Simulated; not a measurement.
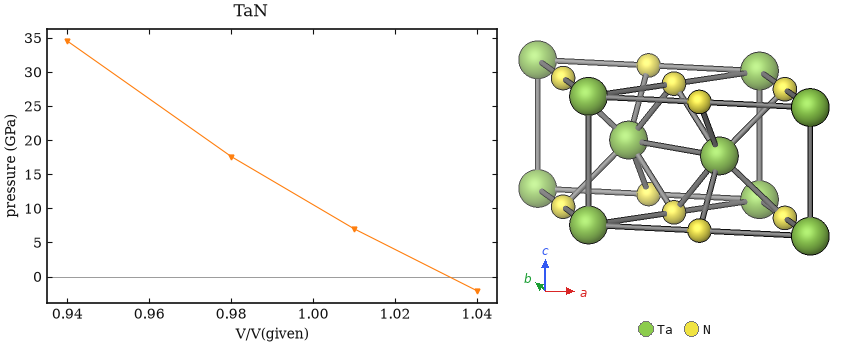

Plotted: pressure against V/V(given) for TaN, space group P6/mmm (No. 191). The conventional cell is drawn beside the plot.

Starting cell:
```
Ta N
1.0
     5.18500    0.00000    0.00000
    -2.59250    4.49030    0.00000
     0.00000    0.00000    2.90800
Ta N
3 3
Direct
  0.00000 0.00000 0.00000
  0.33333 0.66667 0.50000
  0.66667 0.33333 0.50000
  0.50000 0.00000 0.00000
  0.50000 0.50000 0.00000
  0.00000 0.50000 0.00000
```

Computed with an electronic-structure code: periodic Kohn-Sham DFT of a crystal at fixed atoms, scaled to the stated factor times the given cell; pressure positive in compression. Level: PBE.

method frozen-core PAW; relativity scalar; k mesh 5×5×8; occupations Fermi–Dirac; smearing width 0.03 eV; wave cutoff 420 eV; PAW set soft_2.

V(given) is 11.28 Å³/atom.

From this curve and the settings, what does the calculation give for the largest field gradient Vzz at the same points?

The largest field gradient Vzz rises from −46.973 1e21 V/m² at V/V(given) 0.94 to −46.089 1e21 V/m² at 1.04.

```json
{"V/V(given)": "0.94", "largest field gradient Vzz (1e21 V/m²)": "-46.973"}
{"V/V(given)": "0.98", "largest field gradient Vzz (1e21 V/m²)": "-46.775"}
{"V/V(given)": "1.01", "largest field gradient Vzz (1e21 V/m²)": "-46.481"}
{"V/V(given)": "1.04", "largest field gradient Vzz (1e21 V/m²)": "-46.089"}
```

Caveats: field gradient without spin-orbit coupling on heavy atoms; no gap: field gradients move with the k mesh; no spin-orbit coupling on heavy atoms; the atomic fractions, and in a volume scan the shape, are frozen while scaling, which makes layered, chain and framework solids too stiff.

Cost: 4 timed runs behind this (inputs of 6 atoms) needed 2.6 to 3.2 s of wall time each, on 2 threads of Intel Xeon at 2.6 GHz (Ice Lake). Launch command: `dft run input.yaml --threads 2 --pin off --max-ram 6144MiB --backend cpu --events-out ev --progress --plain --runs-dir out`. The hosts were shared, and the program was a development build.
